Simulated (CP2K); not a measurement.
# A series of single points on Al2Cu

System: Al2Cu (3 atoms in the cell).
Method: Kohn-Sham DFT of a periodic cell, PBEsol, GTH-PBE with UZH-TZVP basis, no spin polarisation (CP2K 2026.2).

The 6 runs differ only in the geometry, by an even scaling of the cell at fixed fractional positions. The structure derives from a Materials Project entry.

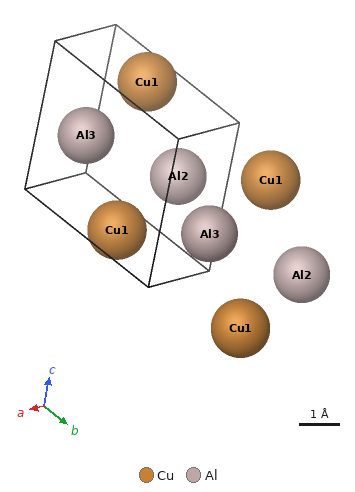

Figure 1. The structure of run 4 (spheres-only view of the cell of the calculation, repeated 1 × 2 × 1, seen slightly off an axis; atoms are numbered from 1 in the order of the input). An atom can appear more than once, as a periodic image.

## Input of run 4
```
&GLOBAL
  PROJECT al2cu_eos
  RUN_TYPE ENERGY_FORCE
  PRINT_LEVEL LOW
&END GLOBAL
&FORCE_EVAL
  METHOD QS
  STRESS_TENSOR ANALYTICAL
  &DFT
    BASIS_SET_FILE_NAME BASIS_MOLOPT_UZH
    POTENTIAL_FILE_NAME POTENTIAL_UZH
    WFN_RESTART_FILE_NAME previous-RESTART.kp
    &MGRID
      CUTOFF 450
      REL_CUTOFF 60
      NGRIDS 4
    &END MGRID
    &QS
      METHOD GPW
      EPS_DEFAULT 1.0E-10
    &END QS
    &KPOINTS
      SCHEME MONKHORST-PACK 9 9 9
      GAMMA_CENTERED T
      SYMMETRY T
      SYMMETRY_BACKEND SPGLIB
    &END KPOINTS
    &SCF
      SCF_GUESS RESTART
      EPS_SCF 1.0E-6
      MAX_SCF 100
      ADDED_MOS 15
      CHOLESKY OFF
      EPS_EIGVAL 1.0E-7
      &DIAGONALIZATION ON
        ALGORITHM STANDARD
      &END DIAGONALIZATION
      &MIXING ON
        METHOD BROYDEN_MIXING
        ALPHA 0.4
        BETA 1.5
        NBUFFER 8
      &END MIXING
      &SMEAR ON
        METHOD FERMI_DIRAC
        ELECTRONIC_TEMPERATURE [K] 580.226
      &END SMEAR
    &END SCF
    &XC
      &XC_FUNCTIONAL
        &GGA_X_PBE_SOL
        &END GGA_X_PBE_SOL
        &GGA_C_PBE_SOL
        &END GGA_C_PBE_SOL
      &END XC_FUNCTIONAL
    &END XC
    &PRINT
      &KPOINTS ON
      &END KPOINTS
      &MULLIKEN ON
      &END MULLIKEN
      &MO ON
        ENERGIES T
        OCCUPATION_NUMBERS T
        &EACH
          QS_SCF 0
        &END EACH
        ADD_LAST NUMERIC
      &END MO
    &END PRINT
  &END DFT
  &SUBSYS
    &CELL
      A 4.0731887738 0.0000000000 0.0000000000
      B -0.0288085540 4.0730868950 0.0000000000
      C -2.0221901099 -2.0365434475 2.8903468188
      PERIODIC XYZ
    &END CELL
    &COORD
      SCALED
      Cu  0.5000000000 0.5000000000 0.0000000000
      Al  0.2500000000 0.7500000000 0.5000000000
      Al  0.7500000000 0.2500000000 0.5000000000
    &END COORD
    &KIND Cu
      BASIS_SET TZVP-MOLOPT-PBE-GTH-q11
      POTENTIAL GTH-PBE-q11
    &END KIND
    &KIND Al
      BASIS_SET TZVP-MOLOPT-PBE-GTH-q3
      POTENTIAL GTH-PBE-q3
    &END KIND
    &PRINT
      &ATOMIC_COORDINATES ON
      &END ATOMIC_COORDINATES
      &CELL ON
      &END CELL
    &END PRINT
  &END SUBSYS
  &PRINT
    &FORCES ON
    &END FORCES
    &STRESS_TENSOR ON
    &END STRESS_TENSOR
  &END PRINT
&END FORCE_EVAL
```

Command:
```bash
OMP_NUM_THREADS=1 cp2k.psmp -i al2cu_eos.inp -o al2cu_eos.out
```

Run 5 differs from it as follows:
```diff
-      A 4.0731887738 0.0000000000 0.0000000000
-      B -0.0288085540 4.0730868950 0.0000000000
-      C -2.0221901099 -2.0365434475 2.8903468188
+      A 4.0996387927 0.0000000000 0.0000000000
+      B -0.0289956278 4.0995362523 0.0000000000
+      C -2.0353215824 -2.0497681261 2.9091158306
```

## Results, with one run withheld

| run | volume per atom (Å³) | free energy per atom, from the lowest run given (meV) | pressure (GPa) |
| --- | --- | --- | --- |
| 1 | 14.730 | 30.91 | 9.11 |
| 2 | 15.044 | 15.87 | 6.31 |
| 3 | 15.357 | 6.05 | 3.78 |
| 4 | 15.984 | 0.00 | −0.54 |
| 5 | 16.297 | ? | ? |
| 6 | 16.611 | 9.18 | −4.03 |

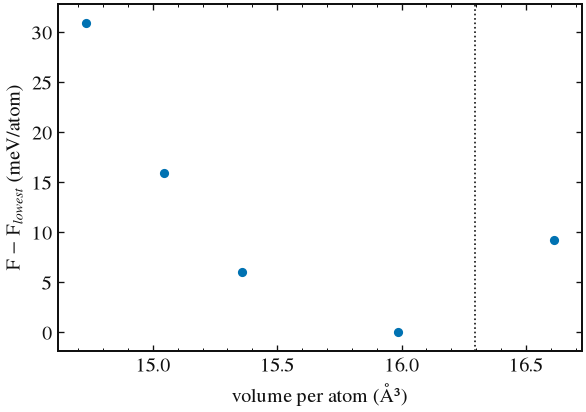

Figure 2. Free energy per atom of the runs given; the dotted line marks run 5.

Fit the runs given and predict run 5.

A cubic polynomial in V^(−2/3) (the Birch–Murnaghan form), fitted to the 5 runs given, misses them by at most 0.01 meV per atom. With x = V^(−2/3) − 0.16071 Å⁻², it reads F = 2.8063 + 2314.9 x + 4.5493e+05 x² + 4.1099e+05 x³ (meV per atom). At run 5 it gives 2.87 meV per atom, and the run itself gives 2.88. The slope of the fit gives a pressure −dF/dV of −2.37 GPa there, and the run prints −2.38 GPa. The fit has its minimum at 15.899 Å³ per atom, where V d²F/dV² gives 101 GPa. Cell shape and fractional positions are held, so this is the stiffness under even scaling; the relaxed bulk modulus wasn't computed.

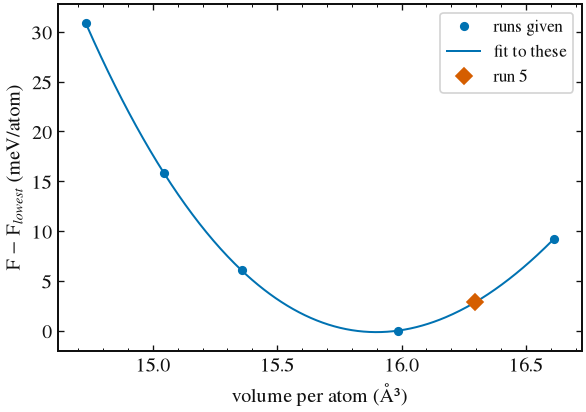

Figure 3. The fit and the withheld run.

## Some lines of the output (run 5)
```
[...]
 CELL| Volume [angstrom^3]:                                            48.892398
 CELL_REF| Volume [angstrom^3]:                                        48.892398
                        Smear method:                                FERMI_DIRAC
  Step     Update method      Time    Convergence         Total energy    Change
  Fermi energy:                                                 0.21357839668415
  Total energy:                                               -51.84062480828236
  Total energy (extrapolated to T->0):                        -51.84038739597807
 MO| E(Fermi):            0.213578 a.u.          5.811764 eV
 MO| Band gap:            0.129088 a.u.          3.512662 eV
 MO| Band gap:            0.208983 a.u.          5.686725 eV
 MO| Band gap:            0.148175 a.u.          4.032043 eV
 MO| Band gap:            0.080711 a.u.          2.196257 eV
 MO| Band gap:            0.131070 a.u.          3.566593 eV
```

Timing: 6 timed runs behind this (PBEsol single point; inputs of 3 atoms) took 4.4 to 4.7 min of wall time each (median 4.6 min), on one thread of Arm Neoverse N1. The hosts were shared with other jobs, which can slow a run.
